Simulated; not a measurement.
## Single-point calculation, with input and output: Sn32O31 (part 2 of 2)

The same run, continued: Sn32O31 (defect cell, 63 atoms in the cell); DFT PBE, scalar-relativistic, plane waves, PAW, spin-polarised; cutoff 420 eV, 1×1×1 k-mesh, Gaussian smearing of 0.05 eV, collinear spins. The structure derives from a Materials Project entry.

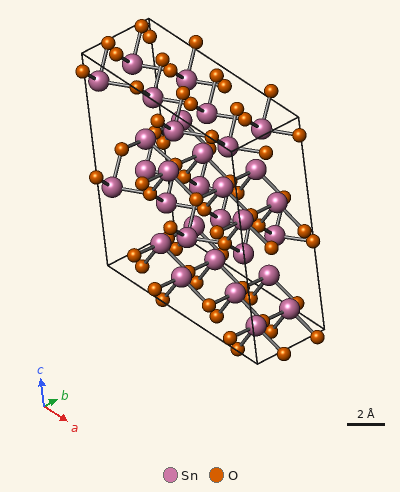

**Figure 1.** The structure (ball-and-stick view of the cell of the calculation, seen slightly off an axis; bonded neighbours outside the cell are drawn too). An atom can appear more than once, as a periodic image.

**Log, continued**
```
--- Forces (eV/Å), atoms counted from 1 ---
  atom   1  Sn    -0.00235233     0.02051445    -0.00469945
  atom   2  Sn     0.00315602    -0.01547517    -0.02929493
  atom   3  Sn     0.00937578    -0.00586398    -0.00198039
  atom   4  Sn    -0.04222780     0.04482191    -0.01750696
  atom   5  Sn    -0.01346735     0.01027895    -0.02210696
  atom   6  Sn     0.00148842     0.02045386     0.01221451
  atom   7  Sn    -0.00920358    -0.00708139    -0.00323306
  atom   8  Sn     0.00248049     0.00003266    -0.00065705
  atom   9  Sn    -0.00205651     0.01597355    -0.01562310
  atom  10  Sn    -0.00857466     0.04075576     0.02920078
  atom  11  Sn    -0.00179396    -0.01016542    -0.00343608
  atom  12  Sn     0.00145702    -0.01110031    -0.00343179
  atom  13  Sn     0.00088688     0.00439607    -0.01251232
  atom  14  Sn    -0.00945916    -0.00341559     0.01512771
  atom  15  Sn    -0.00128399     0.00031909     0.00060275
  atom  16  Sn     0.01779921     0.00968174    -0.01085559
  atom  17  Sn     0.01427177    -0.01153363     0.01605186
  atom  18  Sn    -0.00341661    -0.01640635    -0.01134571
  atom  19  Sn     0.00065222     0.00365788    -0.00864028
  atom  20  Sn    -0.00274596     0.00500756     0.00807839
  atom  21  Sn    -0.00082991    -0.00631497    -0.01237390
  atom  22  Sn    -0.00153534    -0.01085089     0.00486703
  atom  23  Sn    -0.00098818    -0.00742592     0.01259661
  atom  24  Sn     0.00205097    -0.00459354     0.01076812
  atom  25  Sn    -0.00217727    -0.00403853    -0.01051906
  atom  26  Sn     0.00366401    -0.01253863     0.00649924
  atom  27  Sn    -0.00148712    -0.02178590    -0.00216137
  atom  28  Sn     0.00336907    -0.01223898    -0.00457287
  atom  29  Sn     0.02593555     0.00890314    -0.02446077
  atom  30  Sn     0.00034786     0.00675455     0.00441942
  atom  31  Sn    -0.01626243    -0.02967447    -0.00216147
  atom  32  Sn     0.00662912    -0.01500105    -0.01088128
  atom  33  O      0.00065146    -0.00126096     0.00468754
  atom  34  O      0.00462305     0.00486003    -0.00285455
  atom  35  O      0.00539364     0.00899548    -0.00000308
  atom  36  O     -0.00699592     0.00943871    -0.00073483
  atom  37  O     -0.00598455     0.00780503    -0.00049451
  atom  38  O     -0.00136323    -0.00459433    -0.01436178
  atom  39  O     -0.02831533    -0.00431542     0.04465963
  atom  40  O     -0.00159436     0.01200513    -0.00896594
  atom  41  O     -0.00163875     0.00456536     0.00552182
  atom  42  O     -0.00125739    -0.01140869     0.02147577
  atom  43  O     -0.00426373    -0.02591710     0.00243423
  atom  44  O     -0.00201748    -0.00143234    -0.00680024
  atom  45  O      0.00254777    -0.01113904     0.00633318
  atom  46  O      0.01045002     0.00802410     0.02973326
  atom  47  O      0.00775937     0.01052027    -0.00311438
  atom  48  O      0.00807397    -0.00016589    -0.00113244
  atom  49  O      0.00661325    -0.04133902     0.01571673
  atom  50  O     -0.00732420     0.00254798     0.00792100
  atom  51  O      0.01700055     0.00922439    -0.00659551
  atom  52  O      0.00342619    -0.00493725     0.00450504
  atom  53  O      0.00136055     0.00332615    -0.02020849
  atom  54  O     -0.00142473     0.00619933     0.00902282
  atom  55  O      0.00344959     0.01599006     0.00541611
  atom  56  O     -0.00349350     0.00471578     0.00821321
  atom  57  O      0.02943088     0.01322903    -0.02628641
  atom  58  O      0.00207546     0.00483356     0.00770454
  atom  59  O     -0.00574548     0.01522628     0.00423709
  atom  60  O      0.00579660     0.00702341     0.00975079
  atom  61  O     -0.00056996     0.01354131    -0.00776968
  atom  62  O     -0.00603544     0.00253593    -0.00054384
  atom  63  O     -0.00433030    -0.04414508     0.00454266
  max |Σ_I F_I| component: 1.82e-5 eV/Å
--- Band table (eV) ---
  k-point 0 ↑: bands = ["-13.9844", "-13.9739", "-13.9659", "-13.9605", "-13.9546", "-13.9532", "-13.9502", "-13.9489", "-13.9454", "-13.9419", ... 130 levels left out ..., "-13.4172", "-13.4166", "-13.4117", "-13.4114", "-13.4086", "-13.4063", "-13.4057", "-13.4057", "-13.4029", "-13.4012", "-13.4003", "-13.3975", "-13.3942", "-13.3870", "-13.3861", "-13.3858", "-13.3832", "-13.3810", "-13.3769", "-13.3750", "-11.5207", "-11.4584", "-10.8355", "-10.8194", "-10.8170", "-10.8095", "-10.8061", "-10.8053", "-10.7992",
      "-10.7018", "-10.6466", "-10.6328", "-10.6288", "-10.4705", "-10.1575", "-10.1367", "-10.1328", "-10.1135", "-10.0792", "-10.0619", "-10.0589", "-10.0072", "-9.9561", "-9.9475", "-9.9438", "-9.9379", "-9.9348", "-9.9342", "-9.9286", "-9.8294", "-9.8007", "-0.8407", "-0.4722", "-0.2516", "-0.2272", "-0.2199", "-0.2188", "-0.2107", "-0.2022", "-0.1650", "-0.1375", "0.0219", "0.0261", "0.0407", "0.0449", "0.0817", "0.0973", "0.1229", "0.1604",
      "0.2732", "0.3051", "0.3342", "0.6082", "0.6811", "1.0877", "1.0887", "1.0930", "1.0946", "1.1008", "1.2712", "1.3492", "1.5097", "2.4972", "2.5011", "2.5083", "2.5139", "2.5199", "2.5319", "2.5370", "2.6707", "2.6804", "2.8058", "2.8372", "2.9439", "2.9648", "2.9934", "3.0826", "3.1035", "3.1497", "3.2004", "3.2039", "3.2116", "3.2121", "3.2139", "3.2141", "3.2161", "3.2217", "3.2338", "3.3162",
      "3.4444", "3.6151", "3.7429", "3.7666", "3.8297", "3.8583", "3.9115", "4.0411", "4.0572", "4.0619", "4.0823", "4.0969", "4.1286", "4.2252", "4.2524", "4.3403", "4.3441", "4.3498", "4.3604", "4.3616", "4.3740", "4.4336", "4.4474", "4.4781", "4.5678", "4.5801", "4.5815", "4.5833", "4.5855", "4.5946", "4.6001", "4.6120", "4.6177", "4.6487", "4.6552", "4.7269", "5.1555", "5.2549", "5.3346", "5.4059",
      "5.4186", "5.4286", "5.4347", "5.4520", "5.5078", "5.5613", "5.5917", "5.6603", "5.7592", "5.8353", "5.8999", "5.9801", "6.0750", "6.1612", "6.2189", "6.3225", "6.4181", "6.4376", "6.5353", "6.6046", "6.6110", "6.6193", "6.6248", "6.6308", "6.7649", "6.7729", "7.1795", "7.6000", "8.7810", "8.9248", "9.1722", "9.2755", "9.3213", "9.4454", "9.4840", "9.6135", "9.7248", "9.7335", "9.8476", "9.8777",
      "9.9510", "9.9807", "10.1204", "10.2339", "10.2738", "10.2925", "10.3168", "10.3215", "10.4275", "10.5051", "10.5731"]
  k-point 0 ↓: bands = ["-13.9844", "-13.9739", "-13.9659", "-13.9605", "-13.9546", "-13.9532", "-13.9502", "-13.9489", "-13.9454", "-13.9419", ... 130 levels left out ..., "-13.4172", "-13.4166", "-13.4117", "-13.4114", "-13.4086", "-13.4063", "-13.4057", "-13.4057", "-13.4029", "-13.4012", "-13.4003", "-13.3975", "-13.3942", "-13.3870", "-13.3861", "-13.3858", "-13.3832", "-13.3810", "-13.3769", "-13.3750", "-11.5207", "-11.4584", "-10.8355", "-10.8194", "-10.8170", "-10.8095", "-10.8061", "-10.8053", "-10.7992",
      "-10.7018", "-10.6466", "-10.6328", "-10.6288", "-10.4705", "-10.1575", "-10.1367", "-10.1328", "-10.1135", "-10.0792", "-10.0619", "-10.0589", "-10.0072", "-9.9561", "-9.9475", "-9.9438", "-9.9379", "-9.9348", "-9.9342", "-9.9286", "-9.8294", "-9.8007", "-0.8407", "-0.4722", "-0.2516", "-0.2272", "-0.2199", "-0.2188", "-0.2107", "-0.2022", "-0.1650", "-0.1375", "0.0219", "0.0261", "0.0407", "0.0449", "0.0817", "0.0973", "0.1229", "0.1604",
      "0.2732", "0.3051", "0.3342", "0.6082", "0.6811", "1.0877", "1.0887", "1.0930", "1.0946", "1.1008", "1.2712", "1.3492", "1.5097", "2.4972", "2.5011", "2.5083", "2.5139", "2.5199", "2.5319", "2.5370", "2.6707", "2.6804", "2.8058", "2.8372", "2.9439", "2.9648", "2.9934", "3.0826", "3.1035", "3.1497", "3.2004", "3.2039", "3.2116", "3.2121", "3.2139", "3.2141", "3.2161", "3.2217", "3.2338", "3.3162",
      "3.4444", "3.6151", "3.7429", "3.7666", "3.8297", "3.8583", "3.9115", "4.0411", "4.0572", "4.0619", "4.0823", "4.0969", "4.1286", "4.2252", "4.2524", "4.3403", "4.3441", "4.3498", "4.3604", "4.3616", "4.3740", "4.4336", "4.4474", "4.4781", "4.5678", "4.5801", "4.5815", "4.5833", "4.5855", "4.5946", "4.6001", "4.6120", "4.6177", "4.6487", "4.6552", "4.7269", "5.1555", "5.2549", "5.3346", "5.4059",
      "5.4186", "5.4286", "5.4347", "5.4520", "5.5078", "5.5613", "5.5917", "5.6603", "5.7592", "5.8353", "5.8999", "5.9801", "6.0750", "6.1612", "6.2189", "6.3225", "6.4181", "6.4376", "6.5353", "6.6046", "6.6110", "6.6193", "6.6248", "6.6308", "6.7649", "6.7729", "7.1795", "7.6000", "8.7810", "8.9248", "9.1722", "9.2755", "9.3213", "9.4454", "9.4840", "9.6135", "9.7248", "9.7335", "9.8476", "9.8777",
      "9.9510", "9.9807", "10.1204", "10.2339", "10.2738", "10.2925", "10.3168", "10.3215", "10.4275", "10.5051", "10.5731"]
--- Löwdin populations: 63 sites ---
  site symbol       q [e]    m [muB]
     0     Sn     13.1676     0.0000
     1     Sn     13.1667     0.0000
     2     Sn     13.1644    -0.0000
     3     Sn     13.1610     0.0000
     4     Sn     13.1598     0.0000
     5     Sn     13.1616     0.0000
     6     Sn     13.1645    -0.0000
     7     Sn     13.1639     0.0000
     8     Sn     13.1589     0.0000
     9     Sn     13.4400     0.0000
    10     Sn     13.1718     0.0000
    11     Sn     13.1653     0.0000
    12     Sn     13.1631    -0.0000
    13     Sn     13.1661     0.0000
    14     Sn     13.1640     0.0000
    15     Sn     13.1594     0.0000
    16     Sn     13.1757     0.0000
    17     Sn     13.1659     0.0000
    18     Sn     13.1667     0.0000
    19     Sn     13.1612     0.0000
    20     Sn     13.1627     0.0000
    21     Sn     13.1547     0.0000
    22     Sn     13.4171    -0.0000
    23     Sn     13.1624     0.0000
    24     Sn     13.1629     0.0000
    25     Sn     13.1550     0.0000
    26     Sn     13.4116    -0.0000
    27     Sn     13.1627     0.0000
    28     Sn     13.1668     0.0000
    29     Sn     13.1612     0.0000
    30     Sn     13.1761     0.0000
    31     Sn     13.1662     0.0000
    32      O      6.7661     0.0000
    33      O      6.7666    -0.0000
    34      O      6.7664     0.0000
    35      O      6.7651    -0.0000
    36      O      6.7664     0.0000
    37      O      6.7668    -0.0000
    38      O      6.7618    -0.0000
    39      O      6.7658     0.0000
    40      O      6.7647     0.0000
    41      O      6.7662    -0.0000
    42      O      6.7658    -0.0000
    43      O      6.7660    -0.0000
    44      O      6.7650    -0.0000
    45      O      6.7617    -0.0000
    46      O      6.7652    -0.0000
    47      O      6.7664    -0.0000
    48      O      6.7652    -0.0000
    49      O      6.7666    -0.0000
    50      O      6.7655    -0.0000
    51      O      6.7672    -0.0000
    52      O      6.7613     0.0000
    53      O      6.7681    -0.0000
    54      O      6.7662    -0.0000
    55      O      6.7672    -0.0000
    56      O      6.7615     0.0000
    57      O      6.7681    -0.0000
    58      O      6.7662    -0.0000
    59      O      6.7666    -0.0000
    60      O      6.7654    -0.0000
    61      O      6.7663    -0.0000
    62      O      6.7653    -0.0000
  spilling = 0.003533 (of n_electrons = 634.000000)
--- Band densities, each state counted as filled ---
  window                                       electrons  max residual (eV)  cut levels
  e_range: [-1.19, -0.58]            2.000000 + 2.000000             7.6e-7           0
  e_range: [0.58, 1.19]              5.000000 + 5.000000             1.2e-6           0
  e_range: [-0.62, -0.56]            1.000000 + 1.000000             7.6e-7           0
  e_range: [0.56, 0.76]              2.000000 + 2.000000             1.1e-6           0
  e_range: [-1.04, -0.98]            1.000000 + 1.000000             4.4e-7           0
  e_range: [2.77, 3.79]            14.000000 + 14.000000             2.1e-6           0
```

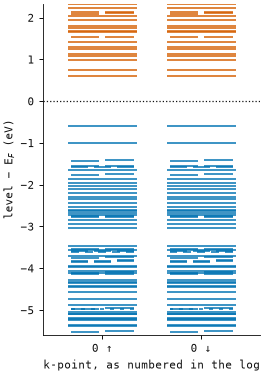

**Figure 2.** Kohn–Sham levels near the Fermi level (dotted) at the few k-points that the log prints; levels within 0.02 eV of each other stand side by side. Among these points the highest filled and lowest empty levels are 1.18 eV apart, which is the gap on the mesh.

**Key numbers**

| quantity | value |
| --- | --- |
| outcome | converged |
| electrons treated | 634 |
| free energy | −210361.7713 eV |
| Fermi energy | 8.190 eV |
| gap on the k-point mesh | 1.18 eV |
| net moment of the cell | 0.00 μB |
| integrated absolute moment | 0.00 μB |
| largest force (length of the vector) | 0.064 eV/Å |
| wall time | 44 s (CPU time 5.4 min) |
| peak memory | 4.8 GiB |

**Remarks**

The program warns: no lower state was ruled out. The mesh needn't hold the band edges, so the true gap of this method can differ. The k-point mesh may be coarse for a cell of this size, so the results may not be converged.

Hardware used: 8 threads of Arm Neoverse V1. The host was shared with other jobs. The program was a development build.
